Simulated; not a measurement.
Geometry relaxation of LiTi$_{16}$O$_{32}$ (part 1 of 4)

- system: LiTi$_{16}$O$_{32}$ (defect cell, 49 atoms in the cell)
- method: DFT PBE, scalar-relativistic, plane waves, PAW, spin-polarised

The structure derives from a Materials Project entry.

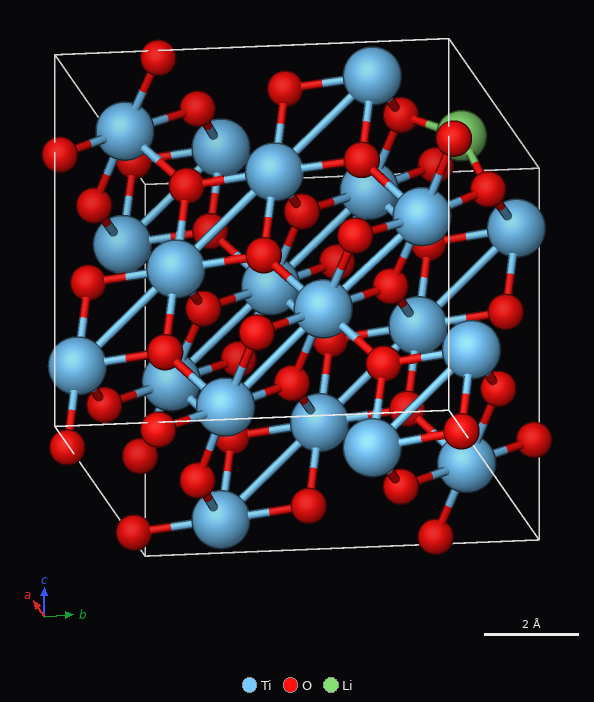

**Figure 1.** The structure as given in the input (ball-and-stick view of the cell of the calculation, seen at an oblique angle). An atom can appear more than once, as a periodic image.

**Results in brief**

- outcome: converged
- electrons treated: 387
- free energy: −58424.4314 eV
- Fermi energy: 10.843 eV
- net moment of the cell: 0.47 μB
- integrated absolute moment: 0.60 μB
- final volume: 514.09 Å³
- largest force (length of the vector) at the end: 0.035 eV/Å
- hardware: 4 threads of Arm Neoverse V2, 24 GiB of memory available, shared host
- wall time: 9 min (CPU time 36 min)
- peak memory: 3.5 GiB

**The input**
```yaml
crystal:
  lattice:
    - [0.0, 0.0, 6.574804]
    - [5.94632, -6.574738, 0.0]
    - [5.94632, 6.574738, 0.0]
  atoms:
    - { symbol: Ti, position: [0.754755, 0.625, 0.375] }
    - { symbol: Ti, position: [0.2459932049, 0.6251795269, 0.8709865467] }
    - { symbol: Ti, position: [0.254755, 0.125, 0.375] }
    - { symbol: Ti, position: [0.7511929749, 0.1208901615, 0.8761070486] }
    - { symbol: Ti, position: [0.2389091552, 0.8710078077, 0.1280612415] }
    - { symbol: Ti, position: [0.7420268419, 0.8728420511, 0.6167397971] }
    - { symbol: Ti, position: [0.745245, 0.375, 0.125] }
    - { symbol: Ti, position: [0.245245, 0.375, 0.625] }
    - { symbol: Ti, position: [0.75, 0.0, 0.25] }
    - { symbol: Ti, position: [0.2477929605, -0.000938321, 0.7520813842] }
    - { symbol: Ti, position: [0.25, 0.5, 0.25] }
    - { symbol: Ti, position: [0.75, 0.5, 0.75] }
    - { symbol: Ti, position: [0.25, 0.25, 0.0] }
    - { symbol: Ti, position: [0.75, 0.25, 0.5] }
    - { symbol: Ti, position: [0.749693358, 0.7484344982, -0.0025045506] }
    - { symbol: Ti, position: [0.25, 0.75, 0.5] }
    - { symbol: O, position: [0.054918, 0.999926, 0.249926] }
    - { symbol: O, position: [0.5567698457, 0.9983494775, 0.7491337683], spin: 0.5 }
    - { symbol: O, position: [0.554918, 0.499926, 0.249926] }
    - { symbol: O, position: [0.054918, 0.499926, 0.749926] }
    - { symbol: O, position: [0.750384, 0.02745, 0.47255] }
    - { symbol: O, position: [0.2525720098, 0.0296001185, 0.9740019074], spin: 0.5 }
    - { symbol: O, position: [0.250384, 0.52745, 0.47255] }
    - { symbol: O, position: [0.750384, 0.52745, 0.97255] }
    - { symbol: O, position: [0.054919, 0.750074, 7.4e-05] }
    - { symbol: O, position: [0.554919, 0.750074, 0.500074] }
    - { symbol: O, position: [0.5531480002, 0.2598641254, -0.0007530772] }
    - { symbol: O, position: [0.05492, 0.250074, 0.500074] }
    - { symbol: O, position: [0.750383, 0.22255, 0.27745] }
    - { symbol: O, position: [0.250383, 0.22255, 0.77745] }
    - { symbol: O, position: [0.250382, 0.72255, 0.27745] }
    - { symbol: O, position: [0.7495740031, 0.7214350411, 0.7730079193] }
    - { symbol: O, position: [0.249617, 0.27745, 0.22255] }
    - { symbol: O, position: [0.749617, 0.27745, 0.72255] }
    - { symbol: O, position: [0.749618, 0.77745, 0.22255] }
    - { symbol: O, position: [0.2475307625, 0.7762925287, 0.7224553475] }
    - { symbol: O, position: [0.249616, 0.47255, 0.02745] }
    - { symbol: O, position: [0.749616, 0.47255, 0.52745] }
    - { symbol: O, position: [0.7614665621, 0.9771035251, 0.0277869036], spin: 0.5 }
    - { symbol: O, position: [0.249616, 0.97255, 0.52745] }
    - { symbol: O, position: [0.94508, 0.749926, 0.499926] }
    - { symbol: O, position: [0.4440425108, 0.7510334663, 0.9990787014], spin: 0.5 }
    - { symbol: O, position: [0.445081, 0.249926, 0.499926] }
    - { symbol: O, position: [0.945081, 0.249926, 0.999926] }
    - { symbol: O, position: [0.945081, 0.500074, 0.250074] }
    - { symbol: O, position: [0.445081, 0.500074, 0.750074] }
    - { symbol: O, position: [0.4542211484, 0.0007552839, 0.2482266341] }
    - { symbol: O, position: [0.945082, 7.5e-05, 0.750074] }
    - { symbol: Li, position: [0.5024121055, 0.9180502907, 0.9157172506], spin: 0.5 }
magnetization:
  spin_polarized: true
basis:
  ecutwfc: 420
  fft_grid_basis: typed
kpoints:
  mp_grid: { grid: [2, 2, 2] }
hamiltonian:
  xc: pbe
  pseudopotentials: { kind: paw }
scf:
  occupations: { method: gaussian, width: 0.05 }
output:
  forces: true
  stress: false
  eigenvalues: false
  bader: false
  write_density: false
  volumetric_format: npy
  populations: true
relax:
  adjacent_minimum: "off"
  max_steps: 30
  f_tol: 0.05
```

Run as:
```bash
dft run input.yaml --threads 4 --pin off --max-ram 10240MiB --backend cpu --events-out ev --progress --plain --runs-dir out
```

**Log**
```
settings of this run that can trade accuracy for cost: output.eigenvalues: false. Do not mix this run's numbers with those of runs without the same settings; the input reference describes each key
Engine: dft, aarch64-unknown-linux-gnu
Pseudopotentials: kind: paw
Pseudopotential: Ti, paw, valence charge 12, recommended cutoff 420 eV (normal), Ti.paw
Pseudopotential: O, paw, valence charge 6, recommended cutoff 420 eV (normal), O.paw
Pseudopotential: Li, paw, valence charge 3, recommended cutoff 420 eV (normal), Li.paw
Functional definition: PBE
  parameter kappa = 0.804
  parameter beta = 0.06672455060314922
  exchange = pbe_x(kappa = kappa, mu = beta*pi^2/3)
  correlation = pbe_c(beta = beta)
Crystal: 49 atoms, lattice volume = 514.090 Å³
Basis set: ecut = 420 eV, 10071 PW (Γ), exchange–correlation on 90×120×120 points (8 copies of the dense FFT grid, shifted against one another)
Bands: 244, of which v1, the nominal top of the filled ones, is band 194 counted from 1 (193 counted from 0)
Symmetry: 1 space group operations
Space group: P1 (ITA 1), of the structure as read, at distance tolerance 8.0e-5 Å
Magnetic group: BNS 1.1 (UNI 1), of the structure as read, at distance tolerance 8.0e-5 Å
k-points: 8
Non-local potential: Ti, projectors of the file, l = 0: 3, l = 1: 2, l = 2: 3, l = 3: 1
Non-local potential: O, projectors of the file, l = 0: 2, l = 1: 2, l = 2: 1
Non-local potential: Li, projectors of the file, l = 0: 3, l = 1: 2, l = 2: 1
PAW form: soft (Blöchl's): semilocal exchange-correlation on the pseudo side does not see the compensation charge
PAW one-centre angular grid: Ti, 590 points (default); XC on 64 Gauss nodes
PAW one-centre angular grid: O, 110 points (default); XC on 64 Gauss nodes
PAW one-centre angular grid: Li, 110 points (default); XC on 64 Gauss nodes
Initial density: superposition of atomic densities (chi_scale 0.1, normalization cell, long waves kept (reshape's long-wave potential 0.17 eV rms))
Starting moments: Σ|m| = 2.5 μB on 5 of 49 sites
Initial wavefunctions: pseudopotential atomic-orbital guess
Functional: x = pbe(κ = 0.804, μ = 0.2195149727645171), c = pbe(β = 0.06672455060314922)
SCF iter   1: F=—  HF=-58414.542938 eV  |F-HF|=—  |Δ(HF+E_count)|=         —  Δρ=3.14e-2 (↑3.14e-2 ↓3.13e-2)  dr2=2.04e1  dr2_m=5.07e-1  M=0.318 μB ∫|m|=0.687 μB  β_m=0.30  ethr=3.10e-3  ⟨swp⟩=5.1  Hψ=14396  notcnv=0  defer=37
Mixer restart at iter 1: flushing history
preconditioner: auto → Kerker (q_TF=auto, 2.602 Å⁻¹)  [metal: Δε(μ)=0.014 eV  Ē_g=9.427 eV  σ=0.050 eV  W_gap=0.15  n_scr=156 (ndim 8)  ℏωp=26.3 eV  f_vac=0.000  D(μ)=13.40/eV (n_scr^D=88)]
spin=Collinear: Kerker preconditioning applied to the charge; magnetization (m = ρ↑ − ρ↓) channel mixes plain (no charge-response kernel on spin).
SCF iter   2: F=—  HF=-58416.156934 eV  |F-HF|=—  |Δ(HF+E_count)|=    1.61e0  Δρ=2.33e-2 (↑2.03e-2 ↓2.33e-2)  dr2=9.19e0  dr2_m=3.27e-1  M=0.310 μB ∫|m|=0.512 μB  β_m=0.50  ethr=3.10e-3  ⟨swp⟩=2.0  Hψ=4639  notcnv=0  defer=642
SCF iter   3: F=—  HF=-58422.760261 eV  |F-HF|=—  |Δ(HF+E_count)|=    6.60e0  Δρ=1.46e-2 (↑1.35e-2 ↓1.46e-2)  dr2=6.57e0  dr2_m=7.33e-2  M=0.109 μB ∫|m|=0.274 μB  β_m=0.56  ethr=2.38e-3  ⟨swp⟩=2.0  Hψ=5865  notcnv=0  defer=642
SCF iter   4: F=—  HF=-58423.751732 eV  |F-HF|=—  |Δ(HF+E_count)|=   9.91e-1  Δρ=1.07e-2 (↑1.07e-2 ↓9.81e-3)  dr2=4.19e0  dr2_m=5.24e-3  M=0.056 μB ∫|m|=0.132 μB  β_m=0.52  ethr=1.70e-3  ⟨swp⟩=2.0  Hψ=6731  notcnv=0  defer=661
SCF iter   5: F=—  HF=-58423.186939 eV  |F-HF|=—  |Δ(HF+E_count)|=   5.65e-1  Δρ=5.71e-3 (↑5.71e-3 ↓5.41e-3)  dr2=1.09e0  dr2_m=1.29e-3  M=0.089 μB ∫|m|=0.131 μB  β_m=0.56  ethr=1.08e-3  ⟨swp⟩=2.0  Hψ=4817  notcnv=0  defer=661
SCF iter   6: F=—  HF=-58423.283665 eV  |F-HF|=—  |Δ(HF+E_count)|=   9.67e-2  Δρ=3.34e-3 (↑3.34e-3 ↓3.28e-3)  dr2=5.89e-1  dr2_m=8.73e-4  M=0.105 μB ∫|m|=0.143 μB  β_m=0.60  ethr=2.82e-4  ⟨swp⟩=2.5  Hψ=5152  notcnv=0  defer=622
SCF iter   7: F=—  HF=-58423.385148 eV  |F-HF|=—  |Δ(HF+E_count)|=         —  Δρ=2.36e-3 (↑2.36e-3 ↓2.12e-3)  dr2=2.99e-1  dr2_m=3.48e-4  M=0.155 μB ∫|m|=0.186 μB  β_m=0.60  ethr=1.52e-4  ⟨swp⟩=2.1  Hψ=5531  notcnv=0  defer=617
Mixer restart at iter 7: flushing history
SCF iter   8: F=—  HF=-58423.388851 eV  |F-HF|=—  |Δ(HF+E_count)|=   3.70e-3  Δρ=2.96e-3 (↑2.96e-3 ↓2.64e-3)  dr2=3.59e-1  dr2_m=2.06e-4  M=0.134 μB ∫|m|=0.174 μB  β_m=0.49  ethr=7.73e-5  ⟨swp⟩=2.2  Hψ=5304  notcnv=0  defer=591
SCF iter   9: F=—  HF=-58423.372351 eV  |F-HF|=—  |Δ(HF+E_count)|=   1.65e-2  Δρ=1.26e-3 (↑1.26e-3 ↓1.11e-3)  dr2=1.06e-1  dr2_m=1.62e-4  M=0.182 μB ∫|m|=0.219 μB  β_m=0.52  ethr=7.73e-5  ⟨swp⟩=2.0  Hψ=4117  notcnv=0  defer=591
SCF iter  10: F=—  HF=-58423.373108 eV  |F-HF|=—  |Δ(HF+E_count)|=   7.58e-4  Δρ=1.29e-3 (↑1.29e-3 ↓1.23e-3)  dr2=9.51e-2  dr2_m=8.92e-5  M=0.201 μB ∫|m|=0.244 μB  β_m=0.21  ethr=2.74e-5  ⟨swp⟩=2.0  Hψ=5273  notcnv=0  defer=591
SCF iter  11: F=—  HF=-58423.368806 eV  |F-HF|=—  |Δ(HF+E_count)|=   4.30e-3  Δρ=5.55e-4 (↑5.55e-4 ↓5.45e-4)  dr2=3.40e-2  dr2_m=1.42e-4  M=0.233 μB ∫|m|=0.281 μB  β_m=0.30  ethr=2.46e-5  ⟨swp⟩=1.8  Hψ=3923  notcnv=0  defer=591
SCF iter  12: F=—  HF=-58423.358094 eV  |F-HF|=—  |Δ(HF+E_count)|=   1.07e-2  Δρ=2.92e-4 (↑2.92e-4 ↓2.79e-4)  dr2=3.64e-3  dr2_m=1.72e-4  M=0.296 μB ∫|m|=0.358 μB  β_m=0.43  ethr=8.78e-6  ⟨swp⟩=2.0  Hψ=5228  notcnv=0  defer=591
SCF iter  13: F=—  HF=-58423.357743 eV  |F-HF|=—  |Δ(HF+E_count)|=   3.52e-4  Δρ=2.67e-4 (↑2.23e-4 ↓2.67e-4)  dr2=1.01e-3  dr2_m=1.78e-4  M=0.347 μB ∫|m|=0.424 μB  β_m=0.64  ethr=9.41e-7  ⟨swp⟩=2.0  Hψ=5181  notcnv=0  defer=591
SCF iter  14: F=—  HF=-58423.358278 eV  |F-HF|=—  |Δ(HF+E_count)|=   5.35e-4  Δρ=2.36e-4 (↑2.36e-4 ↓2.31e-4)  dr2=5.28e-4  dr2_m=2.08e-4  M=0.404 μB ∫|m|=0.496 μB  β_m=0.82  ethr=2.60e-7  ⟨swp⟩=2.0  Hψ=5184  notcnv=0  defer=591
SCF iter  15: F=—  HF=-58423.358730 eV  |F-HF|=—  |Δ(HF+E_count)|=   4.52e-4  Δρ=2.65e-4 (↑2.65e-4 ↓2.41e-4)  dr2=4.09e-4  dr2_m=2.31e-4  M=0.526 μB ∫|m|=0.654 μB  β_m=0.91  ethr=1.36e-7  ⟨swp⟩=2.0  Hψ=6989  notcnv=0  defer=591
SCF iter  16: F=—  HF=-58423.359119 eV  |F-HF|=—  |Δ(HF+E_count)|=   3.90e-4  Δρ=2.36e-4 (↑2.36e-4 ↓2.23e-4)  dr2=2.73e-4  dr2_m=2.04e-4  M=0.613 μB ∫|m|=0.768 μB  β_m=0.46  ethr=1.06e-7  ⟨swp⟩=2.0  Hψ=6653  notcnv=0  defer=591
SCF iter  17: F=—  HF=-58423.359340 eV  |F-HF|=—  |Δ(HF+E_count)|=   2.20e-4  Δρ=1.94e-4 (↑1.94e-4 ↓1.68e-4)  dr2=4.16e-5  dr2_m=1.47e-4  M=0.679 μB ∫|m|=0.860 μB  β_m=0.98  ethr=7.06e-8  ⟨swp⟩=2.1  Hψ=6824  notcnv=0  defer=591
SCF iter  18: F=—  HF=-58423.359512 eV  |F-HF|=—  |Δ(HF+E_count)|=   1.72e-4  Δρ=1.71e-4 (↑1.53e-4 ↓1.71e-4)  dr2=1.00e-4  dr2_m=1.11e-4  M=0.722 μB ∫|m|=0.920 μB  β_m=0.46  ethr=1.07e-8  ⟨swp⟩=2.0  Hψ=7021  notcnv=0  defer=591
SCF iter  19: F=—  HF=-58423.359692 eV  |F-HF|=—  |Δ(HF+E_count)|=   1.80e-4  Δρ=1.10e-4 (↑1.10e-4 ↓9.90e-5)  dr2=8.00e-5  dr2_m=3.92e-5  M=0.787 μB ∫|m|=1.017 μB  β_m=0.83  ethr=1.07e-8  ⟨swp⟩=2.1  Hψ=7023  notcnv=0  defer=591
SCF iter  20: F=—  HF=-58423.359707 eV  |F-HF|=—  |Δ(HF+E_count)|=   1.52e-5  Δρ=1.69e-4 (↑1.69e-4 ↓1.21e-4)  dr2=1.80e-4  dr2_m=7.93e-5  M=0.872 μB ∫|m|=1.157 μB  β_m=0.89  ethr=1.07e-8  ⟨swp⟩=2.6  Hψ=7329  notcnv=0  defer=591
SCF iter  21: F=—  HF=-58423.359769 eV  |F-HF|=—  |Δ(HF+E_count)|=   6.12e-5  Δρ=9.32e-5 (↑9.32e-5 ↓2.21e-5)  dr2=1.00e-4  dr2_m=1.03e-5  M=0.835 μB ∫|m|=1.096 μB  β_m=0.95  ethr=1.07e-8  ⟨swp⟩=2.0  Hψ=7014  notcnv=0  defer=591
SCF iter  22: F=—  HF=-58423.359760 eV  |F-HF|=—  |Δ(HF+E_count)|=   8.37e-6  Δρ=5.60e-5 (↑5.60e-5 ↓3.82e-5)  dr2=2.61e-5  dr2_m=6.99e-6  M=0.820 μB ∫|m|=1.072 μB  β_m=0.90  ethr=1.07e-8  ⟨swp⟩=2.0  Hψ=6892  notcnv=0  defer=591
SCF iter  23: F=—  HF=-58423.359765 eV  |F-HF|=—  |Δ(HF+E_count)|=   5.19e-6  Δρ=4.24e-5 (↑4.24e-5 ↓2.93e-5)  dr2=2.06e-5  dr2_m=4.00e-6  M=0.850 μB ∫|m|=1.121 μB  β_m=0.82  ethr=6.74e-9  ⟨swp⟩=2.0  Hψ=6998  notcnv=0  defer=591
SCF iter  24: F=—  HF=-58423.359769 eV  |F-HF|=—  |Δ(HF+E_count)|=   3.13e-6  Δρ=1.43e-5 (↑1.43e-5 ↓9.86e-6)  dr2=4.01e-6  dr2_m=3.55e-7  M=0.842 μB ∫|m|=1.108 μB  β_m=0.83  ethr=5.32e-9  ⟨swp⟩=2.0  Hψ=5308  notcnv=0  defer=591
SCF iter  25: F=-58423.359768 eV  HF=-58423.359769 eV  |F-HF|=2.37e-7  |Δ(HF+E_count)|=   9.05e-9  Δρ=6.82e-6 (↑6.82e-6 ↓6.73e-6)  dr2=4.44e-7  dr2_m=1.65e-7  M=0.837 μB ∫|m|=1.098 μB  ethr=1.04e-9  ⟨swp⟩=1.0  Hψ=10481  notcnv=0
SCF 1 converged in 25 iterations: F = -58423.359768 eV  dr2 = 4.44e-7
  greatest PAW one-centre occupation: 1.000 electrons in one spin orbital (limit 2), on the Li atom at site 48 (counted from 0), in its partial waves of l = 0
relax step   1: F+E_penalty+E_count = -58423.35976829 eV  Δ(F+E_penalty+E_count) = +0.000e0 eV  max|allowed force component| = 2.133e0 eV/Å  Δτ_max = 0.0000 Å  (25 SCF iters, dr2 threshold 6.25e-5 eV, accepted)
Initial density: handed on by an earlier stage of this run
Starting moments: Σ|m| = 2.5 μB on 5 of 49 sites; this step starts from the density that it was given
Initial wavefunctions: those handed on with the density
iter 1 solved again at ethr=3.59e-5 eV; its pass at ethr=3.10e-3 eV (dr2=1.39e-1 eV) is discarded
```
